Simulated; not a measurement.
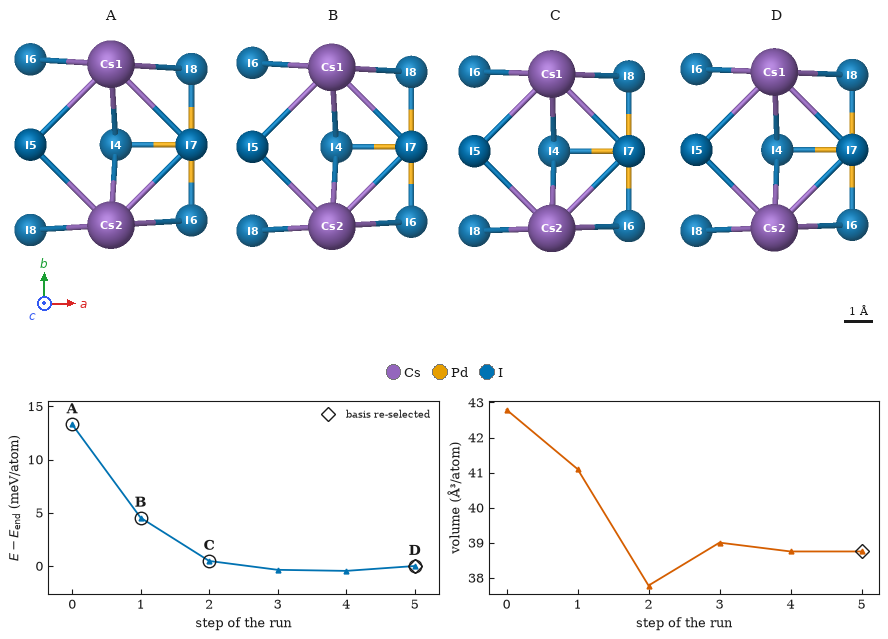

Frames of a relaxation of a crystal of Cs2PdI6 (built on the database structure type), marked on the history of the run. A ball-and-stick model of the atoms within 5.0 Å of the atom that moves most (axes of the conventional cell (4 times the calculation's cell)), seen along the c axis. Lengths and directions refer to the drawn axes.

Theory: DFT, PBEsol, plane waves, PAW. (plane-wave cutoff 420 eV; k-point mesh 4 × 4 × 4; occupations fermi dirac; smearing width 0.03 eV; no spin polarisation; cell and atoms relaxed; force threshold 0.01 eV/Å; at most 120 steps)

What happens along the run?

Answer. The largest moves relative to the cell, 0.062 Å, are those of I atoms. Cs and Pd stay in place. The drawn cell changes as follows: a = b = c 11.549 → 11.174 Å (−3.3 %); the volume changes by −9.4 %. Near-neighbour distances that change, for instance: Cs–I 4.087 → 3.952 Å, I–Pd 2.713 → 2.687 Å. The space group stays Fm-3m (No. 225). Over 4 accepted moves (5 points after the start) the energy falls by 13.3 meV per atom. Largest force component: 0.18 eV/Å at the start, 0.00011 eV/Å at the end. Pressure: −1.19 GPa at the start and 0.00 GPa at the end. The SCF was repeated once at an unchanged geometry on a basis and grid sized afresh for the cell, which shifted the energy by 0.5 meV per atom at most. Cost: 27 s on 4 threads of Arm Neoverse V2, with other jobs on the host, peak memory 1.2 GiB. Energy changes below include the shifts from bases selected anew. From step 0 to 1: volume −4.0 %, energy −8.8 meV per atom. From step 1 to 2: I atoms move most (0.07 Å), volume −8.1 %, energy −4.1 meV per atom. From step 2 to 5: I atoms move most (0.02 Å), volume +2.6 %, energy −0.5 meV per atom.

```tsv
step	E − E(0), meV/atom	largest force component, eV/Å	pressure, GPa	volume, Å³/atom	note
0	0.00	0.1753	-1.19	42.793	
1	-8.77	0.0298	-0.50	41.102	
2	-12.83	0.0117	0.38	37.782	
3	-13.66	0.0091	-0.06	39.005	
4	-13.76	0.0001	0.00	38.753	
5	-13.30	0.0001	0.00	38.753	same geometry, new basis
```
